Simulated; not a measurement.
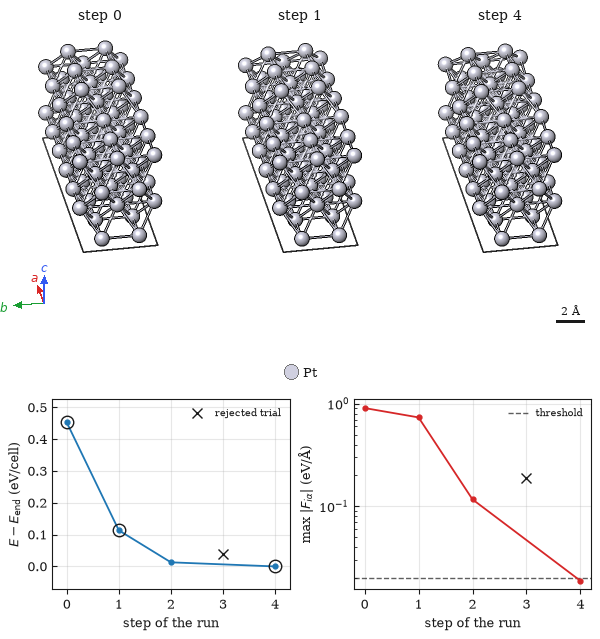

Frames of a constrained relaxation of a slab of composition Pt (cut from the Fm-3m phase), marked on the history of the run. The picture is a ball-and-stick view of the 1 × 2 repeat of the cell, outlined in the plane, without the vacuum (origin shifted), seen from a free direction.

Case: stripe over 3 of 6 cells, two steps. 12 atoms are held fixed.

Theory: DFT PBEsol, scalar-relativistic, plane waves, PAW.

Input
```yaml
crystal:
  lattice:
    - [16.6230058563, 0.0, 0.0]
    - [0.0, 2.7705009761, 0.0]
    - [0.0, 0.0, 19.8361601098]
  atoms:
    - { symbol: Pt, position: [0.0, 0.0, 0.0756194743] }
    - { symbol: Pt, position: [0.0833333333, 0.5, 0.1743805257] }
    - { symbol: Pt, position: [0.1666666667, 1.0, 0.0756194743] }
    - { symbol: Pt, position: [0.25, 0.5, 0.1743805257] }
    - { symbol: Pt, position: [0.3333333333, 1.0, 0.0756194743] }
    - { symbol: Pt, position: [0.4166666667, 0.5, 0.1743805257] }
    - { symbol: Pt, position: [0.5, 0.0, 0.0756194743] }
    - { symbol: Pt, position: [0.5833333333, 0.5, 0.1743805257] }
    - { symbol: Pt, position: [0.6666666667, 1.0, 0.0756194743] }
    - { symbol: Pt, position: [0.75, 0.5, 0.1743805257] }
    - { symbol: Pt, position: [0.8333333333, 1.0, 0.0756194743] }
    - { symbol: Pt, position: [0.9166666667, 0.5, 0.1743805257] }
    - { symbol: Pt, position: [0.0, 0.0, 0.273141577] }
    - { symbol: Pt, position: [0.0833333333, 0.5, 0.3719026284] }
    - { symbol: Pt, position: [0.1666666667, 1.0, 0.273141577] }
    - { symbol: Pt, position: [0.25, 0.5, 0.3719026284] }
    - { symbol: Pt, position: [0.3333333333, 1.0, 0.273141577] }
    - { symbol: Pt, position: [0.4166666667, 0.5, 0.3719026284] }
    - { symbol: Pt, position: [0.5, 0.0, 0.273141577] }
    - { symbol: Pt, position: [0.5833333333, 0.5, 0.3719026284] }
    - { symbol: Pt, position: [0.6666666667, 1.0, 0.273141577] }
    - { symbol: Pt, position: [0.75, 0.5, 0.3719026284] }
    - { symbol: Pt, position: [0.8333333333, 1.0, 0.273141577] }
    - { symbol: Pt, position: [0.9166666667, 0.5, 0.3719026284] }
    - { symbol: Pt, position: [0.0, 0.0, 0.4706636798] }
    - { symbol: Pt, position: [0.1666666667, 1.0, 0.4706636798] }
    - { symbol: Pt, position: [0.3333333333, 1.0, 0.4706636798] }
basis:
  ecutwfc: 420
kpoints:
  mp_grid: { grid: [2, 12, 1] }
hamiltonian:
  xc: pbesol
scf:
  occupations: { method: gaussian, width: 0.1 }
output:
  forces: true
  eigenvalues: true
  populations: true
  write_density: true
  write_potential: true
  elf: true
  volumetric_format: npy
relax:
  adjacent_minimum: "off"
  f_tol: 0.02
  max_steps: 45
  constraints: [{ sites: [0, 1, 2, 3, 4, 5, 6, 7, 8, 9, 10, 11] }]
efield:
  axis: 3
  dipole_correction: true
  ramp_width: 0.04
```

Launched with:
```bash
dft run input.yaml --threads 4 --pin off --max-ram 11264MiB --backend cpu --events-out ev --progress --plain --runs-dir out
```

Question: What happens along the run?

Answer: The largest moves, 0.24 Å, are those of Pt25 and Pt27. Pt27 goes at 18° to the normal (−c side). The cell doesn't change. Among the contacts that change: Pt14–Pt24 2.771 → 2.928 Å, Pt13–Pt24 2.771 → 2.910 Å, Pt20–Pt22 2.771 → 2.650 Å, Pt18–Pt20 2.771 → 2.665 Å. After 3 accepted moves (4 points after the start) the energy has fallen by 0.453 eV per cell of the calculation. Largest force component left free by the constraints: 0.91 eV/Å at the start, 0.019 eV/Å at the end. The line search rejected the trial step at point 3 of the run, counted from 0. Cost: 8.2 min on 4 threads of Intel(R) Xeon(R) 6975P-C (Granite Rapids) (shared host), peak memory 5.9 GiB. From step 0 to 1: Pt atoms move most (0.19 Å), energy −0.339 eV per cell of the calculation. From step 1 to 4: Pt26 moves most (0.12 Å), energy −0.113 eV per cell of the calculation.

```json
{"step": "0", "E − E(0), meV/atom": "0.00", "largest force component, eV/Å": "0.9069", "note": ""}
{"step": "1", "E − E(0), meV/atom": "-12.57", "largest force component, eV/Å": "0.7350", "note": ""}
{"step": "2", "E − E(0), meV/atom": "-16.29", "largest force component, eV/Å": "0.1167", "note": ""}
{"step": "3", "E − E(0), meV/atom": "-15.31", "largest force component, eV/Å": "0.1897", "note": "rejected"}
{"step": "4", "E − E(0), meV/atom": "-16.77", "largest force component, eV/Å": "0.0188", "note": ""}
```
